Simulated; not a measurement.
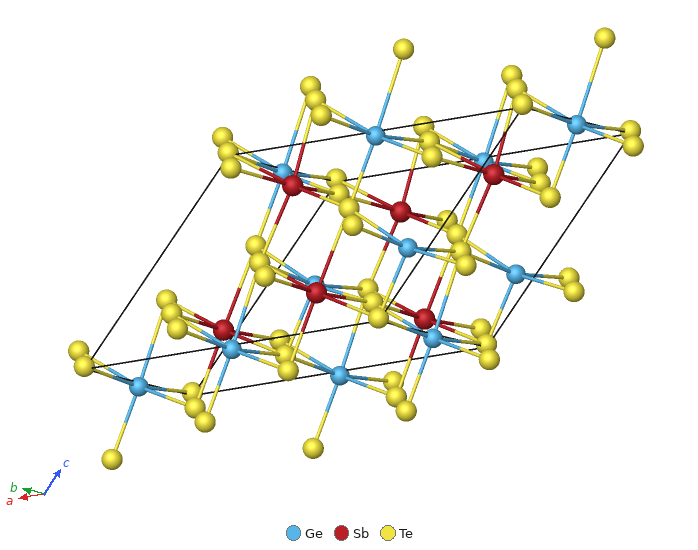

A ball-and-stick rendering, viewed from a general direction. One conventional unit cell is framed, with atoms on its boundary repeated. Some atoms of the next cells are drawn as well.

Ge$_{2}$Sb$_{2}$Te$_{5}$, space group Cm (No. 8), a = 13.67 Å, b = 6.11 Å, c = 9.65 Å, α = 90.00°, β = 133.87°, γ = 90.00°.

Method used: unnamed code, DFT PBE, scalar-relativistic, plane waves, PAW. It ran with a basis cut at 420 eV, k-points about 0.15 Å⁻¹ apart, Gaussian smearing of 0.01 eV, no spin polarisation.

Question: Metal or not?

Answer: A semiconductor at this level, with a gap of 0.24 eV on the k-mesh (the true edges may lie between mesh points, so the gap can be somewhat smaller).

Its origin is a structure listed in the Materials Project. The final geometry of a relaxation with DFT PBE, scalar-relativistic, plane waves, PAW is shown.

The PBE cell relaxation behind this (9 atoms in its input) took 9.1 min (wall time) on 4 threads of Intel Xeon 6975P-C (Granite Rapids), with a peak memory of 2.4 GiB. The host was shared, and the program was a development build.
